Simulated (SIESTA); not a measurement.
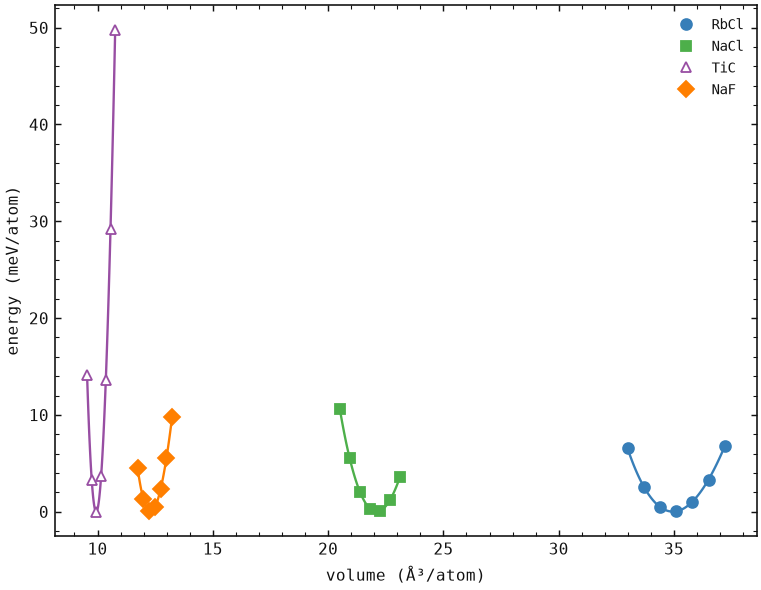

Plotted: energy against volume, with one curve for each compound, for NaCl, NaF, RbCl and TiC (all in space group Fm-3m (No. 225)).

Calculation (SIESTA 5.4.2): DFT in numerical atomic orbitals with pseudopotentials, no spin polarisation; energies at scaled volumes of the given cell, shape and fractions fixed, counted from the fit's minimum, third-order Birch-Murnaghan fit. Level: PBEsol.

```
       setting                                                                     value
   occupations                                                               Fermi–Dirac
smearing width                                                                   0.05 eV
    potentials  PseudoDojo 0.4 standard, converted to PSML, two zetas on semicore shells
```

Settings that differ: RbCl: k mesh 7×7×7; NaCl: k mesh 8×8×8; TiC: k mesh 11×11×11; NaF: k mesh 10×10×10.

Give the values behind the plot as a table.

RbCl:
```
volume (Å³/atom)  energy (meV/atom)
           32.99               6.55
           33.69               2.57
           34.39               0.48
           35.09               0.07
           35.80               1.01
           36.50               3.29
           37.20               6.77
```

NaCl:
```
volume (Å³/atom)  energy (meV/atom)
           20.50              10.65
           20.94               5.52
           21.38               2.06
           21.81               0.31
           22.25               0.08
           22.69               1.24
           23.12               3.60
```

TiC:
```
volume (Å³/atom)  energy (meV/atom)
            9.55              14.14
            9.75               3.23
            9.95               0.01
           10.16               3.71
           10.36              13.62
           10.56              29.19
           10.77              49.80
```

NaF:
```
volume (Å³/atom)  energy (meV/atom)
           11.74               4.52
           11.99               1.33
           12.24               0.04
           12.49               0.47
           12.74               2.33
           12.99               5.50
           13.24               9.79
```

Limits of the calculation: mulliken charges of long orbitals.

Time and hardware: 4 timed runs behind this (PBEsol equation of state; inputs of 2 atoms) needed 3.1 to 13 min of wall time each, on one thread of various AMD EPYC, Arm Neoverse and Intel Xeon processors. The hosts were shared with other jobs, which can slow a run.
